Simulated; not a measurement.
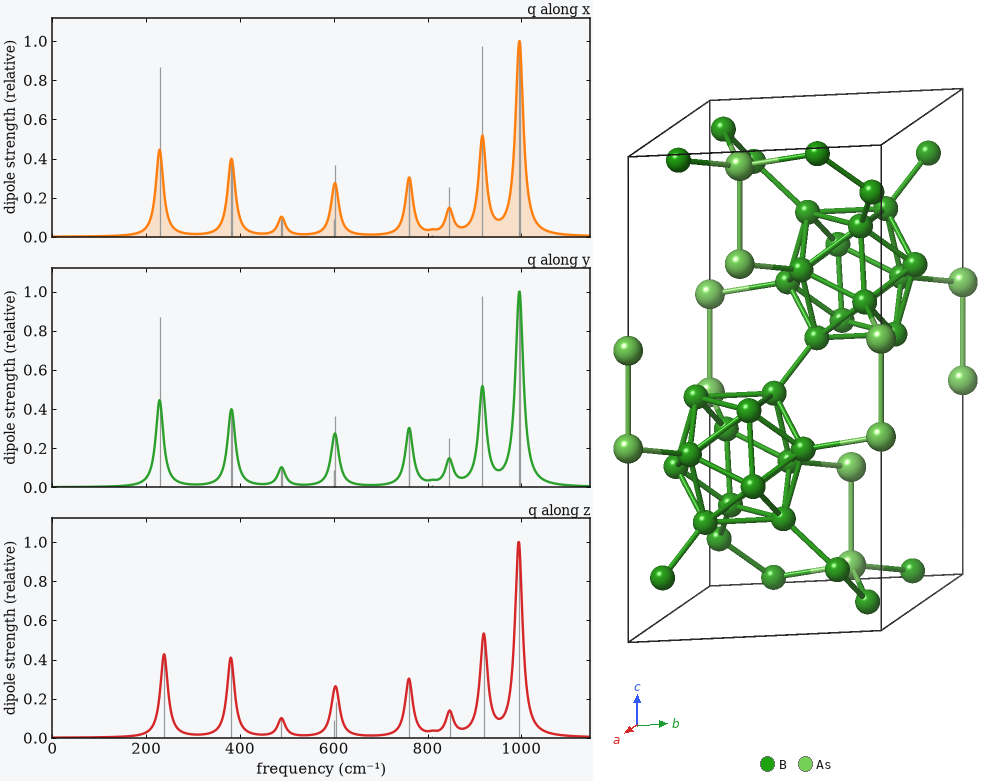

The figure shows the polar optical modes, transverse and longitudinal, for each direction of approach to the zone centre for B₆As, space group R-3m (No. 166). Lines are broadened by Lorentzians of 20 cm⁻¹ full width; each panel is scaled to its strongest line. The conventional cell is drawn beside the plot.

Structure:
```
B As
1.0
     3.03876    1.75443    3.91631
    -3.03876    1.75443    3.91631
     0.00000   -3.50886    3.91631
B As
12 2
Direct
  0.01560 0.01560 0.32436
  0.01560 0.32436 0.01560
  0.82188 0.27250 0.82188
  0.82188 0.82188 0.27250
  0.27250 0.82188 0.82188
  0.72750 0.17812 0.17812
  0.17812 0.72750 0.17812
  0.17812 0.17812 0.72750
  0.98440 0.67564 0.98440
  0.98440 0.98440 0.67564
  0.67564 0.98440 0.98440
  0.32436 0.01560 0.01560
  0.60086 0.60086 0.60086
  0.39914 0.39914 0.39914
```

Computed with an electronic-structure code: optical phonons of an insulator on the approach to the zone centre along x, y and z with the field of polar modes, imaginary frequencies are negative; plane waves with PAW datasets. Level: LDA, no spin polarisation.

- wave cutoff: 420 eV
- k mesh: 6×6×6
- occupations: fixed
- pressure: 0 GPa

### Where do the polar lines stronger than 2 % of the strongest lie for each direction?

Along x the polar lines lie at 228.5, 380.4, 383.2, 488.4, 488.9, 600.1, 600.5, 603.5, 760.3, 761.4, 846.3, 917.0, 994.4, 997.2 cm⁻¹; along y the polar lines lie at 228.5, 380.4, 383.2, 488.4, 488.9, 600.1, 600.5, 603.5, 760.3, 761.4, 846.3, 917.0, 994.4, 997.2 cm⁻¹; along z the polar lines lie at 238.2, 380.4, 488.4, 600.1, 605.1, 760.3, 847.1, 919.9, 994.4 cm⁻¹.

Timing: the LDA phonon run behind this took 5.1 min on 4 threads of Intel Xeon at 2.7 GHz, with a peak memory of 2.8 GiB. The command was `dft run input.yaml --threads 4 --pin off --max-ram 12288MiB --backend cpu --events-out ev --progress --plain --runs-dir out`. The host was shared, so the time is rough. The program was a development build.
